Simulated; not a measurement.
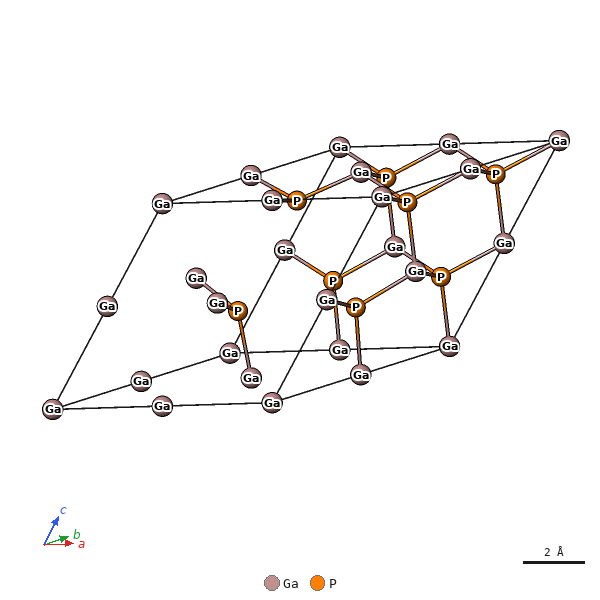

View from a general direction, drawn as a ball-and-stick model. The supercell is outlined; an atom on or near a face, edge or corner is repeated at each equivalent position. The host is GaP, in a cell of 16 sites, and the cell is neutral.

> Name the defect and give its surroundings.

A gallium vacancy. Around the empty site lie four P at about 2.6 Å.

Level of theory and settings: unnamed code, DFT PBE, scalar-relativistic, plane waves, PAW, a cutoff energy of 420 eV, a 1×1×1 mesh of k-points, Gaussian smearing of 0.01 eV, collinear spins.

> Does the defective cell carry a moment?

Yes, a net moment of 3.0 μB per cell in this solution.

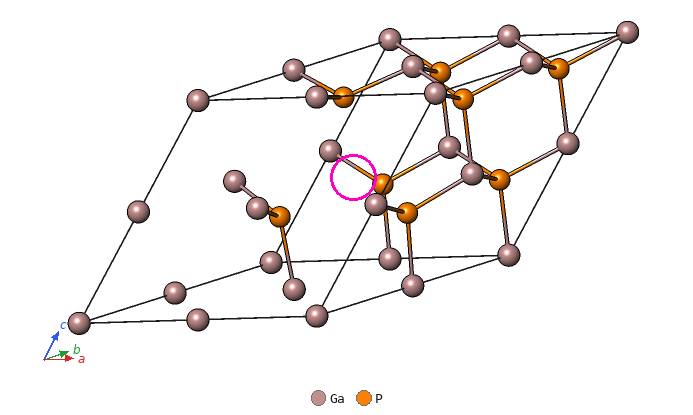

The same cell with a ring at the defect's site.

The atoms were relaxed in the host's cell with the program, DFT PBE, scalar-relativistic, plane waves, PAW.

Run time: the PBE relaxation behind this (15 atoms in its input) took 2.6 s (wall time) on 4 threads of AMD EPYC 7R43 (Zen 3), with a peak memory of 0.59 GiB. The machine was shared with other jobs. The program was a development build.
